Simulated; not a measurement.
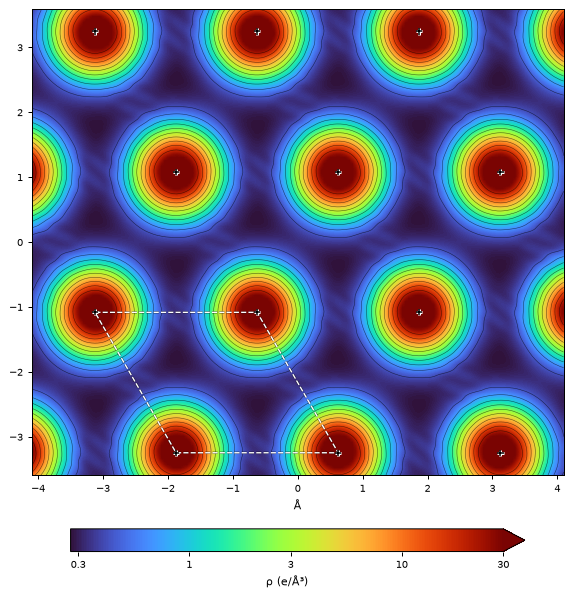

The valence charge density (pseudo) on a plane through atoms (crosses mark nuclei in the plane).

The calculation used Kohn-Sham DFT of a periodic cell, PBE, built-in PAW.

Candidates:
A. Co, a = 2.50 Å, b = 2.50 Å, c = 8.08 Å, α = 90.00°, β = 90.00°, γ = 120.00°. Space group P6₃/mmc; a cell that goes back to a database of computed crystals (as listed there, or changed since), not necessarily the ambient phase; spin-polarised.
B. C, a = 4.17 Å, b = 2.41 Å, c = 3.75 Å, α = 90.00°, β = 111.10°, γ = 90.00°. Space group C2/m; a cell that goes back to a database of computed crystals (as listed there, or changed since), not necessarily the ambient phase; computed pressure about 22 GPa in this cell.
C. HfSiO$_{4}$, a = 6.59 Å, b = 6.59 Å, c = 5.98 Å, α = 90.00°, β = 90.00°, γ = 90.00°. Space group I4₁/amd; computed pressure about 5 GPa in this cell.

Question: Which candidate gave the map?

Answer: Candidate A: Co on the (001) plane of the conventional cell, which holds Co. Co–Co (2.50 Å): ρ at the midpoint is about 0.33 e/Å³.

Wall-clock times: PBE single point (2 atoms), 1.9 s on 2 threads; PBE cell relaxation (2 runs, 4 to 12 atoms), 19 to 57 s each on 2 to 4 threads. They ran on Arm Neoverse V2. This isn't a like-for-like benchmark. The hosts were shared with other jobs. The program was a development build.
